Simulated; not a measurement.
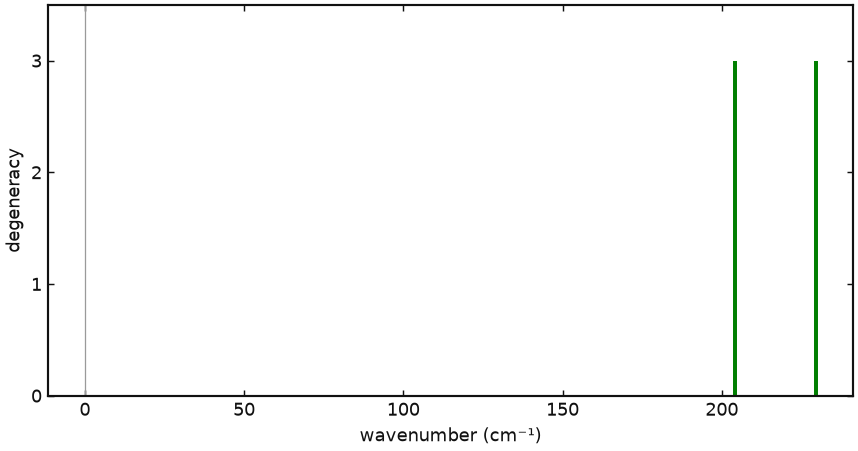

The plot gives the computed zone-centre optical phonon frequencies (the three acoustic modes are left out) for Na₂S, space group Fm-3m (No. 225).

The given structure:
```cif
data_structure
_symmetry_space_group_name_H-M 'P 1'
_symmetry_Int_Tables_number 1
_cell_length_a 4.5068
_cell_length_b 4.5068
_cell_length_c 4.5068
_cell_angle_alpha 60.000
_cell_angle_beta 60.000
_cell_angle_gamma 60.000
_cell_volume 64.73
loop_
_atom_site_label
_atom_site_type_symbol
_atom_site_fract_x
_atom_site_fract_y
_atom_site_fract_z
_atom_site_occupancy
Na1 Na 0.25000 0.25000 0.25000 1
Na2 Na 0.75000 0.75000 0.75000 1
S1 S 0.00000 0.00000 0.00000 1
```

How it was computed, with an electronic-structure code: harmonic phonon frequencies at the zone centre with atoms at rest in the given cell, without the long-range term of polar modes, the three translations left out, imaginary frequencies are negative; plane waves with PAW datasets, Γ-centred k mesh. Level: PBEsol, no spin polarisation.

| setting | value |
| --- | --- |
| wave cutoff | 420 eV |
| k mesh | 8×8×8 |
| occupations | fixed |
| pressure | 2 GPa |
| phonon method | linear response |

This calculation gives: highest mode 229.7 cm⁻¹ and lowest optical mode 204.0 cm⁻¹.

Now the level changes from PBEsol to LDA, and the cell is that level's own (20.56 against 21.58 Å³/atom). Predict the effect.

The highest mode rises from 229.7 to 243.0 cm⁻¹ (+5.8 %) and the lowest optical mode rises from 204.0 to 212.3 cm⁻¹ (+4.1 %).

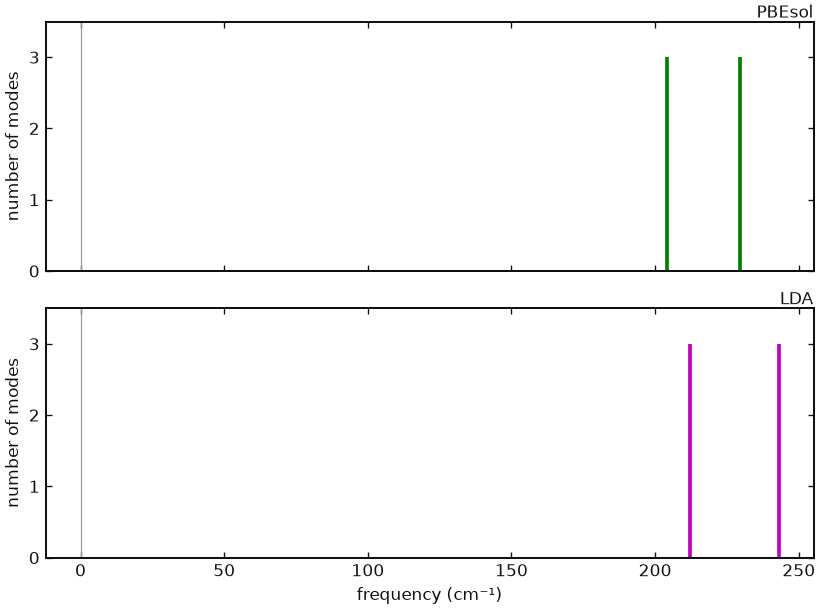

The two results together.

Wall time of the runs: LDA phonon run, 69 s; PBEsol phonon run, 76 s. They ran on one thread of Arm Neoverse V2. Launch command: `dft run input.yaml --threads 1 --pin off --max-ram 1228MiB --backend cpu --events-out ev --progress --plain --runs-dir out`. This isn't a like-for-like benchmark. The hosts were shared with other jobs. The program was a development build.
